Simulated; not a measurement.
System: MoSe₂, space group R3m (No. 160).

The cell holds 3 atoms.

Calculation: volume and cell lengths of one structure relaxed by several density functionals; plane waves with PAW datasets, Γ-centred k mesh. All runs: no spin polarisation.

- occupations: Gaussian
- smearing width: 0.02 eV

The space group named is that of the starting cell.

Predict the volume by functional. The cases: PBE+D3(BJ); PBEsol.

PBE+D3(BJ) gives 19.692 Å³/atom, PBEsol 20.290 Å³/atom.

| functional | volume (Å³/atom) | gap on the k mesh (eV) |
| --- | --- | --- |
| PBE+D3(BJ) | 19.692 | 0.796 |
| PBEsol | 20.290 | 0.954 |

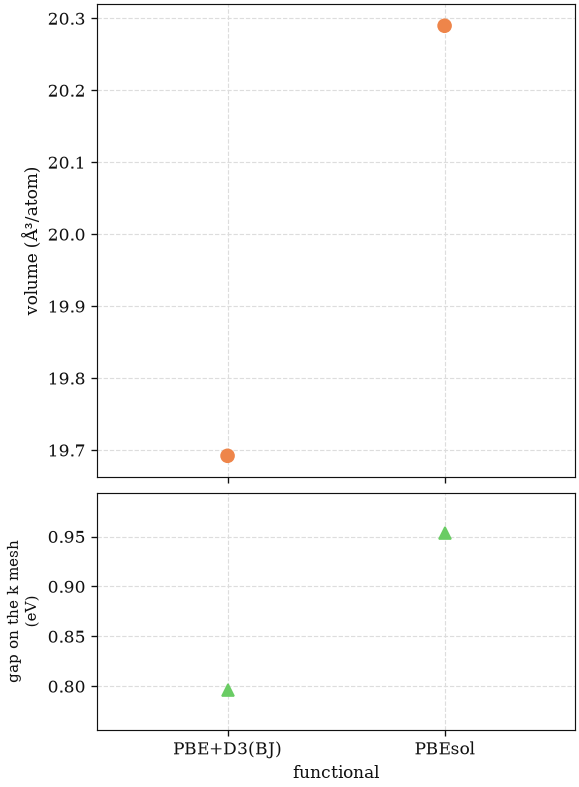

Cost: of two of the runs behind this, the shorter took 42 s of wall time and the longer 5.1 min, on one thread of Arm Neoverse V1 or Arm Neoverse V2. Shared hosts; development build.
